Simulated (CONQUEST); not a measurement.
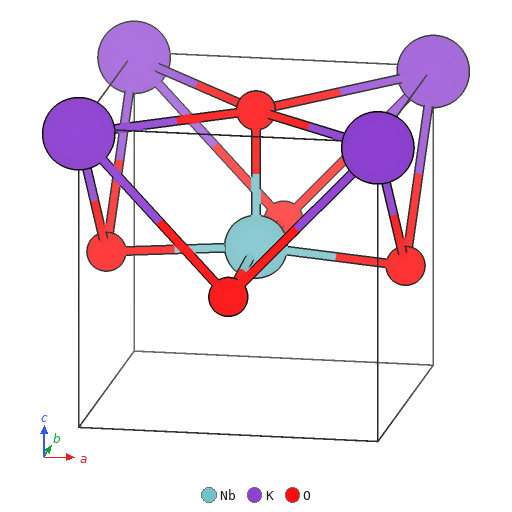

System: KNbO₃, space group P4mm (No. 99). The picture shows the conventional cell.

The given structure:
```cif
data_structure
_symmetry_space_group_name_H-M 'P 1'
_symmetry_Int_Tables_number 1
_cell_length_a 3.9960
_cell_length_b 3.9960
_cell_length_c 4.0630
_cell_angle_alpha 90.000
_cell_angle_beta 90.000
_cell_angle_gamma 90.000
_cell_volume 64.88
loop_
_atom_site_label
_atom_site_type_symbol
_atom_site_fract_x
_atom_site_fract_y
_atom_site_fract_z
_atom_site_occupancy
Nb1 Nb 0.50000 0.50000 0.50000 1
K1 K 0.00000 0.00000 0.98200 1
O1 O 0.50000 0.00000 0.46000 1
O2 O 0.00000 0.50000 0.46000 1
O3 O 0.50000 0.50000 0.95600 1
```

Computed with CONQUEST 1.3: DFT in numerical atomic orbitals with pseudopotentials, no spin polarisation; energies at scaled volumes of the given cell, shape and fractions fixed, counted from the fit's minimum, third-order Birch-Murnaghan fit. Level: PBEsol.

- k mesh: 7×7×7
- occupations: Fermi–Dirac
- smearing width: 0.05 eV
- potentials: PseudoDojo NC PBEsol
- program settings: basis DZP, grid points 48,48,48

Describe the result: the energy and pressure against volume. The volume takes the values 12.20, 12.46, 12.72, 12.98, 13.24, 13.49, 13.75 Å³/atom.

A third-order Birch–Murnaghan fit gives V0 = 13.05 Å³/atom, B0 = 183 GPa and B′ = 3.5. The energy is 34.81 meV/atom at volume 12.20 Å³/atom and 20.15 meV/atom at 13.75 Å³/atom; the lowest computed point is at volume 12.98 Å³/atom (0.05 meV/atom). The pressure falls from 14.16 GPa at volume 12.20 Å³/atom to −8.44 GPa at 13.75 Å³/atom, and changes sign near 13.05 Å³/atom.

```csv
volume (Å³/atom),energy (meV/atom),pressure (GPa)
12.20,34.81,14.16
12.46,16.26,8.96
12.72,5.09,4.98
12.98,0.05,1.07
13.24,1.48,-2.83
13.49,8.50,-5.79
13.75,20.15,-8.44
```

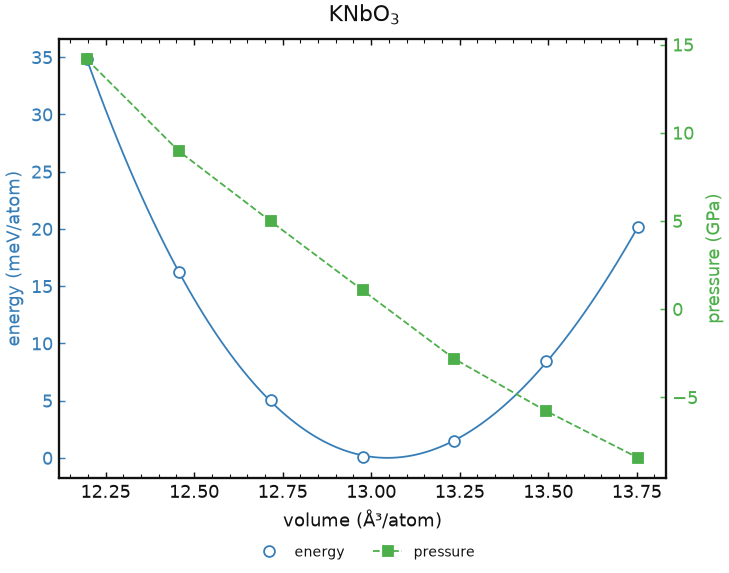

Caveats: the atomic fractions, and in a volume scan the shape, are frozen while scaling, which makes layered, chain and framework solids too stiff.

The PBEsol equation of state behind this took 25 min of wall time on one thread of AMD EPYC 9R45 (Zen 5). The host was shared with other jobs.
